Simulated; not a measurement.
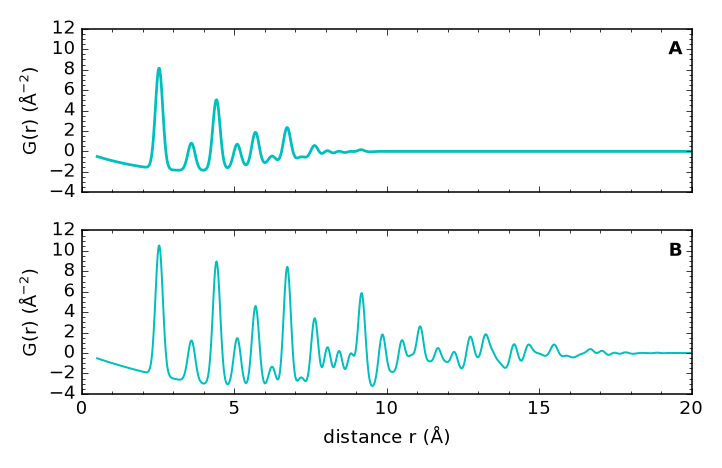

Simulated X-ray pair distribution function, G(r) = R(r)/r − 4πρ₀r, summed over the atomic distances of the structure with each pair weighted by the product of the atomic numbers (X-ray weights at Q = 0); every distance is a Gaussian of σ = 0.12 Å, for spherical particles of Co with the bulk structure: the bulk G(r) is multiplied by the envelope of a sphere of diameter D, 1 − 3r/2D + r³/2D³, with no surface relaxation. The number density is 0.0856 atoms per Å³. It is based on the input geometry of an electronic-structure calculation (not necessarily at equilibrium).

The diameters are 10 and 20 Å. Which curve belongs to which?

curve A: 10 Å; curve B: 20 Å. The smaller the particle, the sooner the oscillations die out.

The calculation behind this (2 atoms in its input) took 20 s of wall time on 2 threads (processor not recorded). The program was a development build.
